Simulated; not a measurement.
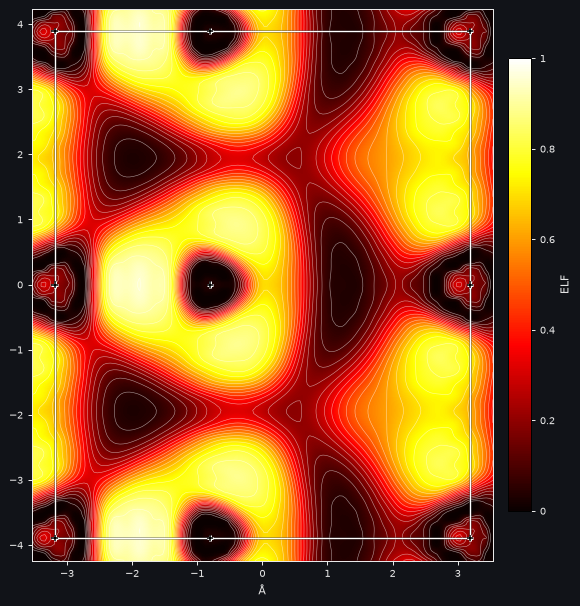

The ELF on a plane through atoms (crosses mark nuclei in the plane).

Method: DFT PBE, scalar-relativistic, plane waves, PAW.

Candidates:
A. AlP, a = 6.38 Å, b = 7.78 Å, c = 7.78 Å, α = 120.00°, β = 90.00°, γ = 90.00°. Space group P6₃mc; a structure from a database of computed crystals, not necessarily the ambient phase.
B. AlN (interface cell), a = 3.11 Å, b = 3.11 Å, c = 29.18 Å, α = 90.00°, β = 90.00°, γ = 120.00°. 
C. Hg, a = 4.48 Å, b = 4.48 Å, c = 5.56 Å, α = 90.00°, β = 90.00°, γ = 120.00°. Space group R-3m; changed on purpose from its base cell (volume × 1.10, shape and atoms relaxed).

Question: Which candidate gave the map?

Answer: Candidate A: AlP on the (010) plane of the calculation cell, which holds Al and P. Al–P (2.39 Å): the ELF peaks at about 0.95 between the atoms (a covalent bond).

Time and hardware: 3 timed runs behind this took 3.9 s to 3 min of wall time each, on 1 to 4 threads of Arm Neoverse V1. The hosts were shared, so the times are rough. The program was a development build.
